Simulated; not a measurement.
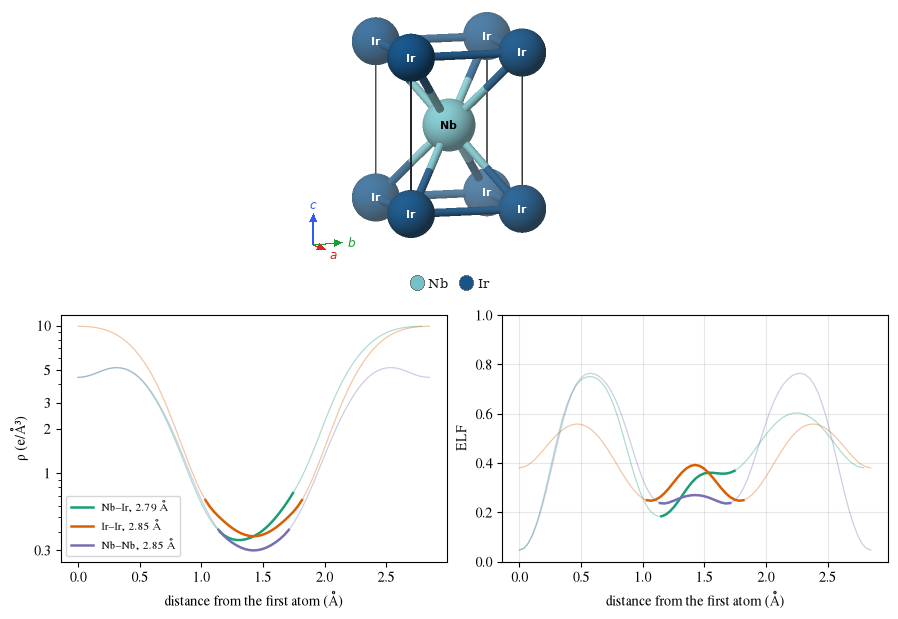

Figure 1: NbIr. Valence electron density and ELF along straight lines between neighbouring atoms. Thin, pale parts lie inside the atomic spheres. The structure is drawn too.

Space group P4/mmm; computed pressure about 6 GPa in this cell; PAW files of the earlier set (soft_1); the program warned that a starting moment wasn't kept; spin-polarised, but the moments vanished.

These are results of DFT, PBE, PAW with the program's default frozen-core files, scalar-relativistic, not measurements.

Core electrons are frozen (PAW), and the valence fields are smoothed inside the atomic spheres.

> Compare the contacts.

Nb–Ir (2.79 Å): ρ is about 0.36 e/Å³ halfway; the ELF is about 0.30 at the midpoint.
Ir–Ir (2.85 Å): the density is about 0.37 e/Å³ at the midpoint; the ELF is about 0.40 at the midpoint.
Nb–Nb (2.85 Å): ρ at the midpoint is about 0.3 e/Å³; the ELF is about 0.25 at the midpoint: no shared electron pair shows on this line.

Run time: the run behind this (2 atoms in its input) took 24 s (wall time) on one thread of Intel Xeon Platinum 8259CL (Skylake/Cascade Lake), with a peak memory of 0.41 GiB. The host was shared, so the time is rough. The program was a development build.
